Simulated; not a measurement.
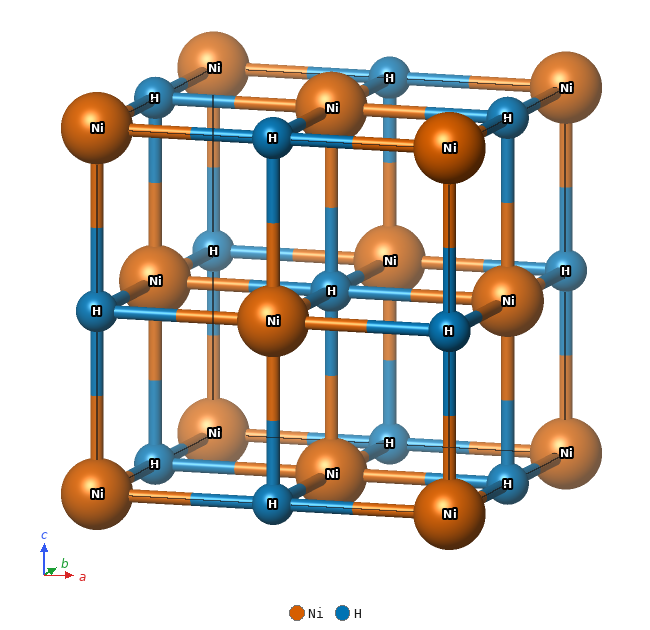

Shown here is a ball-and-stick view of the crystal, taken slightly off an axis. Thin lines show the conventional unit cell, with boundary atoms drawn in all their periodic places. Cell: a = 3.68 Å, b = 3.68 Å, c = 3.68 Å, α = 90.00°, β = 90.00°, γ = 90.00°.

Starting structure: a structure listed in the Materials Project. Earlier steps of the study may have refined or changed the cell and positions. The program was used for an electronic-structure calculation on it.

### Explain the picture.

The formula is NiH. It is face-centred cubic, space group Fm-3m (No. 225). The prototype is rock salt (NaCl type). The cell comprises 4 formula units: 4 Ni, 4 H. Around each Ni lie six H in an octahedral arrangement at about 1.8 Å. H is linked to six Ni in an octahedral arrangement at about 1.8 Å. Not all metal-metal contacts are counted. The bonds build a three-dimensional framework.

Method used: unnamed code, DFT r2SCAN, scalar-relativistic, plane waves, PAW. It ran with a kinetic-energy cutoff of 500 eV, k-points about 0.15 Å⁻¹ apart, Gaussian smearing of 0.1 eV, no spin polarisation (a spin-restricted run, not always the ground state).

### Does it come out as a metal, or with a gap?

A metal: bands cross the Fermi level.

### How charged are the atoms, by the Bader scheme?

Ni +0.25 e; H -0.25 e.

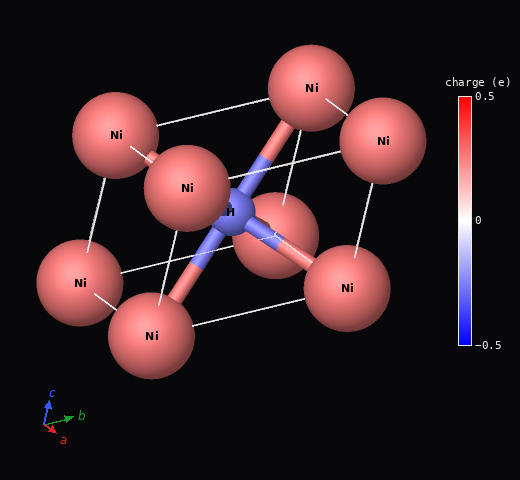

The atoms coloured by those charges. The run's cell of 2 atoms is drawn, so axes and origin can differ from the first picture.

### Is this the optimised geometry for these settings?

Yes. All forces vanish to within 0.01 eV/Å. The pressure is 0.0 GPa, close to zero.

The r2SCAN single point behind this (2 atoms in its input) took 30 s of wall time on one thread of Arm Neoverse V1. Launch command: `dft run input.yaml --threads 1 --pin off --max-ram 2560MiB --backend cpu --events-out ev --progress --plain --runs-dir out`. The host was shared, so the time is rough. The program was a development build.
